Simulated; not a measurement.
System: MoS₂, space group R3m (No. 160), 3 atoms in the primitive cell.

Space group R3m:H (No. 160). a = 3.160 Å, b = 3.160 Å, c = 18.450 Å, α = 90.00°, β = 90.00°, γ = 120.00°
| atom | site | symmetry | x | y | z |
| --- | --- | --- | --- | --- | --- |
| Mo | 3a | 3m | 0.0000 | 0.0000 | 0.0000 |
| S | 3a | 3m | 0.3333 | 0.6667 | 0.0837 |
| S | 3a | 3m | 0.0000 | 0.0000 | 0.2500 |

Level of theory: LDA, all-electron LAPW, no spin polarisation, no spin-orbit coupling, 10×10×10 k mesh.

Predict the main features of the band structure and density of states. The path is Γ–L–B1.

The material is gapped. The gap along this path is 1.71 eV and direct: both edges lie between L and B1. Points of the k mesh off the path narrow it to 0.88 eV. At B1 the lowest conduction band lies only 0.04 eV higher. At B1 the top valence band lies only 0.02 eV lower. The top valence band spans 1.0 eV and the lowest conduction band 1.1 eV. The direct gaps are 3.07 eV at L, 1.77 eV at B1 and 3.21 eV at Γ.

Spin-orbit coupling is left out, which matters for Mo. LDA, GGA and most meta-GGA functionals understate gaps. In reduced coordinates of the cell that was run, L is (0.5, 0, 0) and B1 is (0.5, 0.181, −0.181).

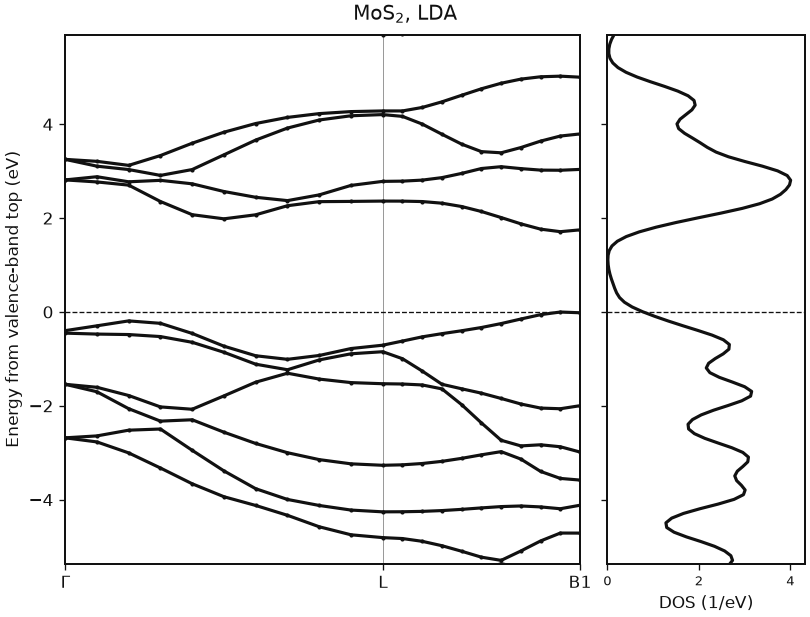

Band structure and density of states. Energies are counted from the top of the valence band. The DOS curve is built from the levels of the k mesh with Gaussians 0.55 eV wide, which also blur the band edges; ripples of that width can come from the mesh.

Cost: the LDA band structure behind this (3 atoms in its input) took 58 s of wall time on 2 threads of Intel Xeon at 2.7 GHz, with a peak memory of 0.54 GiB. Launch command: `dft run input.yaml --threads 2 --pin off --max-ram 6144MiB --backend cpu --events-out ev --progress --plain --runs-dir out`. The host was shared with other jobs. The program was a development build.
